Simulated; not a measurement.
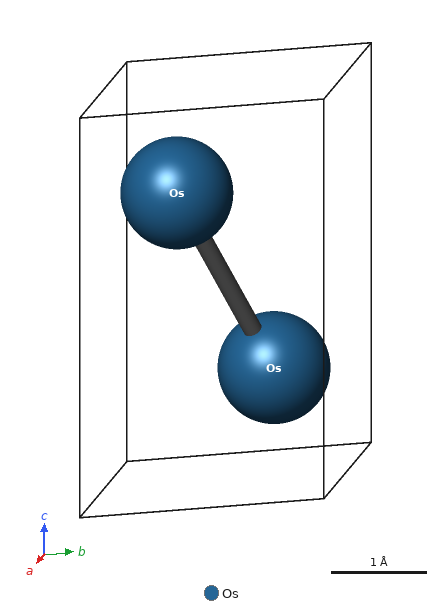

The crystal in a ball-and-stick representation, seen slightly off an axis. One conventional unit cell is framed, with atoms on its boundary repeated.

Cell: a = 2.73 Å, b = 2.73 Å, c = 4.31 Å, α = 90.00°, β = 90.00°, γ = 120.00°.

Count the atoms in the cell.

Answer. 2 (osmium), counting shared atoms by their share.

State the space group and its number.

Answer. P6_3/mmc (No. 194), with Os on 2c.

Which textbook structure type do you recognise?

Answer. Hexagonal close-packed (Mg type).

In how many dimensions do the bonds extend?

Answer. The bonds build a three-dimensional framework.

Its origin is a structure listed in the Materials Project, with elements exchanged, so it need not be a known form of the compound. The geometry was optimised with DFT PBEsol, scalar-relativistic, plane waves, PAW.

Run time: the PBEsol cell relaxation behind this (2 atoms in its input) needed 20 s of wall time on one thread of Arm Neoverse V2, with a peak memory of 0.38 GiB. The host was shared, and the program was a development build.
